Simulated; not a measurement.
## HfIr3: an electron-density study

Space group Pm-3m; the calculation finds a residual pressure of about 9 GPa at this fixed cell.

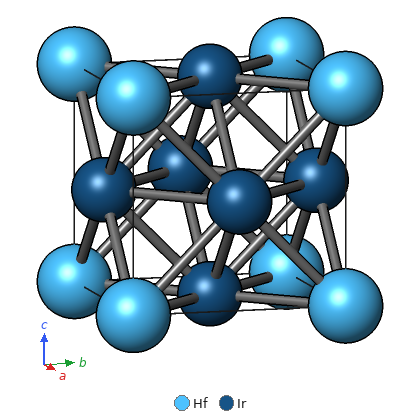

The conventional cell.

The calculation's input:

```
crystal:
  lattice:
    - [3.926, 0.0, 0.0]
    - [0.0, 3.926, 0.0]
    - [0.0, 0.0, 3.926]
  atoms:
    - { symbol: Hf, position: [0.0, 0.0, 0.0] }
    - { symbol: Ir, position: [0.0, 0.5, 0.5] }
    - { symbol: Ir, position: [0.5, 0.0, 0.5] }
    - { symbol: Ir, position: [0.5, 0.5, 0.0] }
basis:
  ecutwfc: 420
  fft_grid_basis: typed
kpoints:
  mp_grid: { grid: [10, 10, 10] }
hamiltonian:
  xc: pbe
  pseudopotentials: { kind: paw }
scf:
  occupations: { method: gaussian, width: 0.05 }
output:
  forces: true
  stress: true
  eigenvalues: true
  bader: true
  write_density: true
  volumetric_format: npy
  elf: true
```

Launched as:

```sh
dft run input.yaml --threads 1 --pin off --max-ram 2560MiB --backend cpu --events-out ev --progress --plain --runs-dir out
```

The picture shows the conventional cell (a = 3.93 Å, b = 3.93 Å, c = 3.93 Å, α = 90.00°, β = 90.00°, γ = 90.00°).

Computed with DFT PBE, scalar-relativistic, plane waves, PAW.

Core electrons are frozen (PAW), so the maps are meaningful between the atoms, not at the nuclei.

### 1. Bonding charge

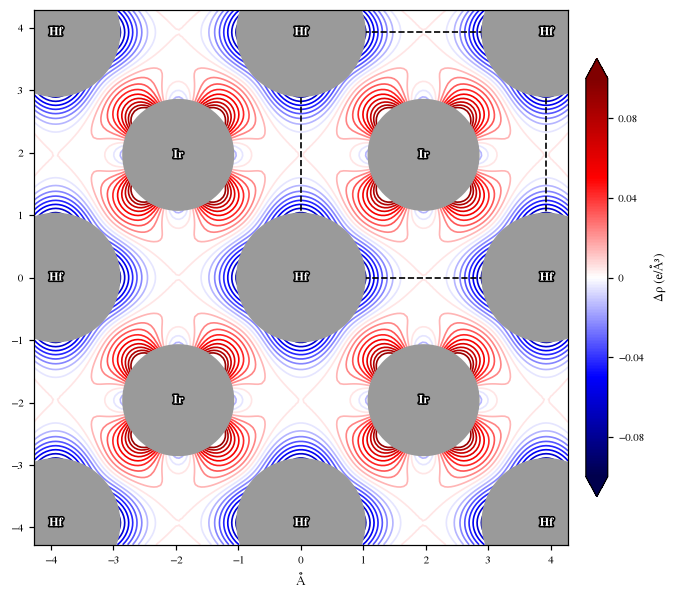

Deformation density (self-consistent density less superposed neutral spherical atoms): a map on the (010) plane of the conventional cell, with grey discs over the atomic cores. Cores are masked to 1.0 Å (Hf) and 0.9 Å (Ir).

Describe the bonding charge.

Hf–Ir (2.78 Å): Δρ is +0.03 e/Å³ at the midpoint. Ir–Ir (2.78 Å): Δρ is +0.04 e/Å³ at the midpoint (this contact isn't in the plane drawn). Over the whole cell, outside the masked cores, the largest gain, 0.09 e/Å³, lies 1.0 Å from an iridium nucleus, and the largest loss lies at the edge of the masked core of Ir. In all about 0.24 e an atom is rearranged against the free atoms. Bader charges: Hf +1.77 and Ir −0.59 e. Among metals such charges hang on how the charge between the atoms is shared out.

### 2. States by energy

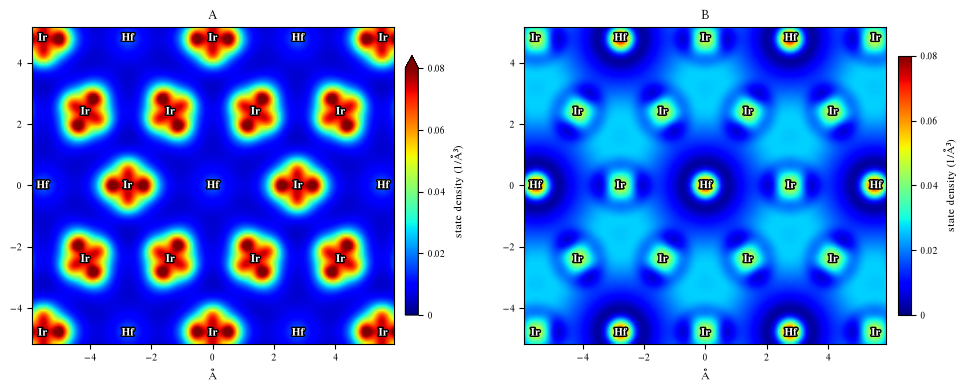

HfIr3: densities of the states in two energy windows, on the (111) plane of the conventional cell.

Match the panels to the energy ranges (zero at the Fermi level): −9.6 to −6.4 eV and −1.2 to 0.0 eV.

Panel A: −1.2 to 0.0 eV, the filled states just under the Fermi level, mainly Ir 5d (80 %) and Hf 5d (10 %).
Panel B: −9.6 to −6.4 eV, the lower third of the occupied valence band, mainly Ir 6s (55 %), Ir 5d (20 %) and Hf 6s (15 %).
The characters are Löwdin shares on a minimal set of atomic orbitals.

### 3. Moving an atom

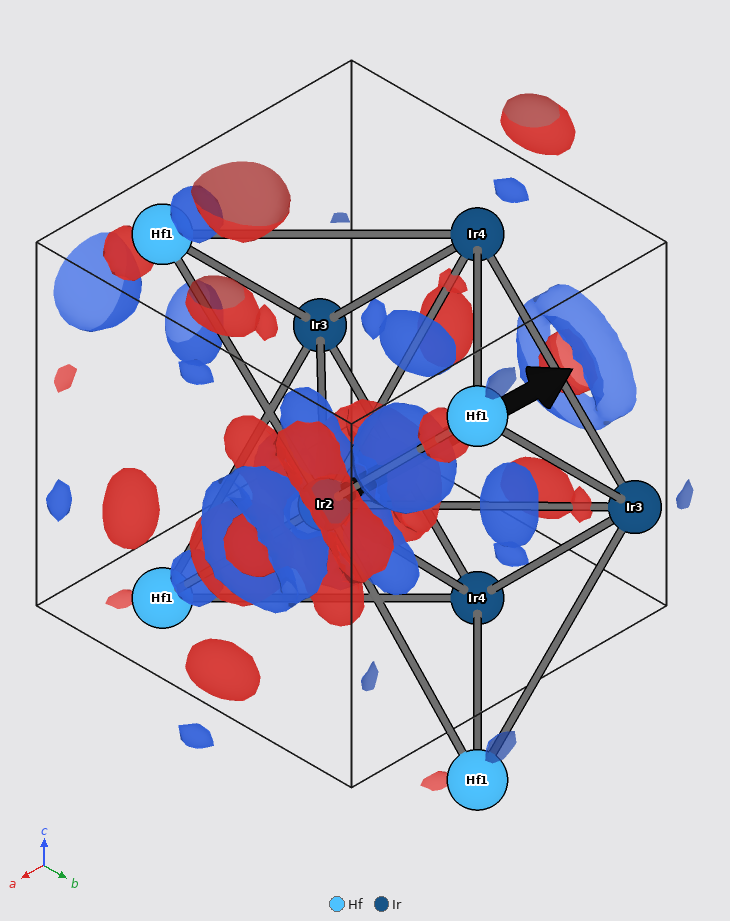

Ir2 was moved by 0.05 Å along [−1 1 1] in the axes of the cell drawn (arrow, not to scale). Change of the density less the rigid motion of the neutral atom's own density: blue surfaces at +0.006 and red ones at −0.006 e/Å³, in the cell of the calculation (origin moved) seen along [111].

How do the electrons respond beyond following the atom?

About 0.07 e is rearranged in the cell. Outside the cores the largest gain lies at the edge of the masked core of Ir, and the largest loss lies there too, on other sides.

What restoring force does the calculation give for this move?

The force on it changes by 0.62 eV/Å along the move, against it: a stiffness of about 13 eV/Å² for this sublattice shift.

### 4. Change of volume

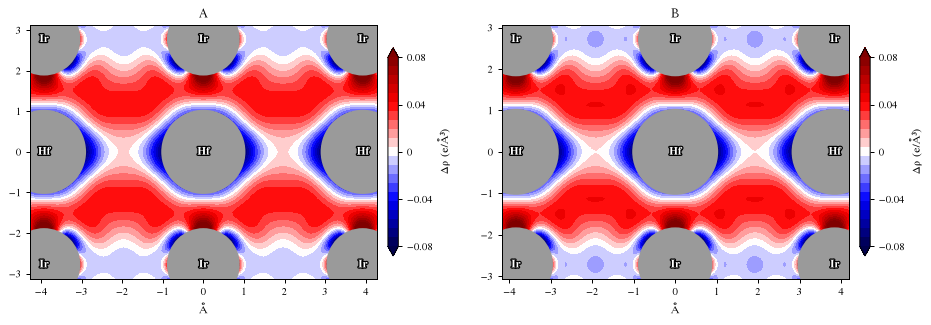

HfIr3: deformation density on the (110) plane of the conventional cell at two volumes, with the same fractional coordinates and one colour scale. Grey discs cover the cores. Panel B has 94 % of the volume of panel A.

What changes between the database cell and the scaled one?

From A to B, Hf–Ir goes from 2.78 to 2.72 Å, and Δρ at its midpoint from +0.032 to +0.034 e/Å³. The pressure is 9 GPa in A and 32 GPa in B. The rearranged charge is 0.24 e an atom in A and 0.24 e in B.

### 5. Putting it together

The two pressures give a mean stiffness −ΔP/Δln V of about 371 GPa over this range, with the atoms held at their fractional positions.

Run times: 4 timed runs behind this (inputs of 4 atoms) needed 18 s to 4.6 min of wall time each, on one thread of Arm Neoverse N1. The hosts were shared, and the program was a development build.
